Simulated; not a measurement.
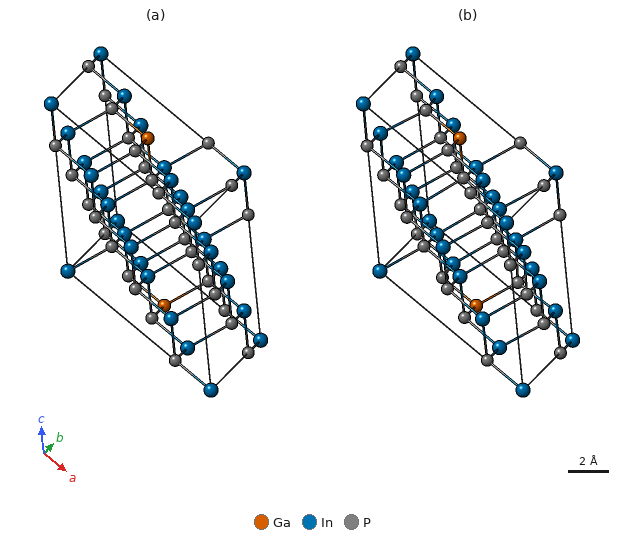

The structure of a defect cell of composition In15GaP16 before (left) and after (right) a relaxation, at one scale.

A ball-and-stick model of the cell of the calculation, seen slightly off an axis.

Case: Ga on a In site (a), charge +0, atoms relaxed at the host's cell.

The calculation used DFT PBE, scalar-relativistic, plane waves, PAW. Settings: plane-wave cutoff 420 eV; k-point mesh 2 × 2 × 2; occupations gaussian; smearing width 0.02 eV; mesh shifted by (0.5, 0.5, 0.5); no spin polarisation; atoms relaxed in a fixed cell; force threshold 0.025 eV/Å; at most 45 steps.

Question: Summarise the run.

Answer: After 3 geometry steps the energy has fallen by 0.290 eV per cell of the calculation. The largest force component goes from 0.53 to 0.0035 eV/Å. The largest moves, 0.14 Å, are those of P atoms. Largest moves by element: P 0.14 Å, In 0.04 Å. Ga stays in place. The cell doesn't change. Among the contacts that change: Ga–P 2.581 → 2.437 Å, In–P 2.581 → 2.603 Å. Among the angles between lasting bonds that change: P–In–P 109.5° → 112.1°, In–P–In 109.5° → 107.0°, Ga–P–In 109.5° → 111.9°.

A run of the PBE relaxation behind this (32 atoms in its input) took 68 s of wall time on 4 threads of Arm Neoverse V1, with a peak memory of 1.8 GiB. Launch command: `dft run input.yaml --threads 4 --pin off --max-ram 6144MiB --backend cpu --events-out ev --progress --plain --runs-dir out`. The machine was shared, and the program was a development build.
